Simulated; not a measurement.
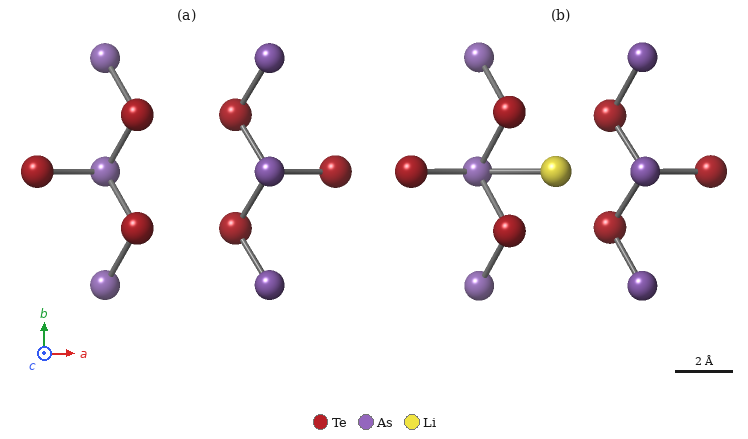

Left: perfect Te₃As₂. Right: the same region with one point defect, after relaxing the atoms in a supercell of 30 sites. The picture is a ball-and-stick view of the atoms within 6.0 Å of one point, in a slice 3.4 Å thick across the line of sight, seen along the c axis.

Computed with an electronic-structure code, DFT PBEsol, scalar-relativistic, plane waves, PAW. Set-up: plane-wave cutoff 420 eV; k-point mesh 2 × 2 × 2; occupations gaussian; smearing width 0.02 eV; mesh shifted by (0.5, 0.5, 0.5); collinear spin. The cell is small and the k-mesh coarse, so the numbers are rough. The axes drawn are those of the host's conventional cell.

> What kind of defect was made?

An extra lithium atom is put between the host's atoms (an interstitial).

The charge state of the cell is 0.

> How does the lattice respond?

The Li atom starts with 1 As at 2.51 Å, 5 Te at 2.54 to 2.83 Å around its place and ends with 2 As at 2.60 to 3.11 Å, 5 Te at 2.73 to 2.80 Å. Of the host's atoms, an arsenic atom moves furthest from its site, by 0.23 Å. The Li atom itself moves 0.23 Å from where it was put. Relaxing the atoms from the host's sites lowers the energy by 0.32 eV. At a tolerance of 0.02 Å the relaxed supercell has space group Cm.

Wall time of the runs, where recorded: PBEsol single point (30 atoms), 8.1 s on 4 threads of AMD EPYC 9R45 (Zen 5); PBEsol relaxation (31 atoms), 12 min on 4 threads of Arm Neoverse V2. The times give a sense of scale, and aren't a controlled comparison. The machines were shared, and the program was a development build.
